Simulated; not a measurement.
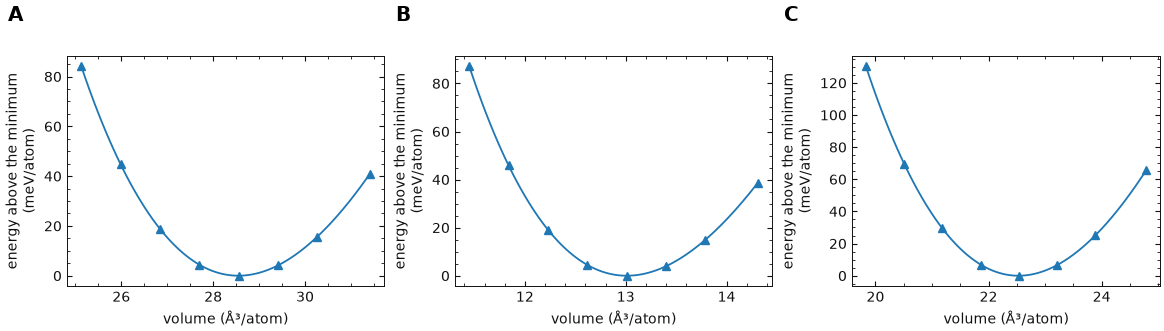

Each panel shows the energy above the minimum against volume for one of these solids: Hf, P6_3/mmc (No. 194); Y₂In, P6_3/mmc (No. 194); ZnCu, Pm-3m (No. 221).

Calculation: third-order Birch-Murnaghan fit to density functional energies at scaled volumes of the given relaxed cell, shape and atoms relaxed at each volume (as far as symmetry leaves them free); energies count from the fitted minimum; plane waves with PAW datasets, Γ-centred k mesh. Level: PBE, no spin polarisation.

Question: Which panel belongs to which solid?

Answer: A is Y₂In (energy above the minimum from 0.0 meV/atom to 84.2 meV/atom, V0 28.55 Å³/atom, B0 53.5 GPa); B is ZnCu (energy above the minimum from 0.0 meV/atom to 87.2 meV/atom, V0 13.01 Å³/atom, B0 115 GPa); C is Hf (energy above the minimum from 0.0 meV/atom to 130.4 meV/atom, V0 22.53 Å³/atom, B0 107 GPa).

Time and hardware: 24 of the runs behind this (inputs of 2 to 6 atoms) needed 2.1 to 81 s of wall time each (median 18 s), on 1 to 2 threads of various Arm Neoverse and Intel Xeon processors. The hosts were shared with other jobs. The program was a development build.
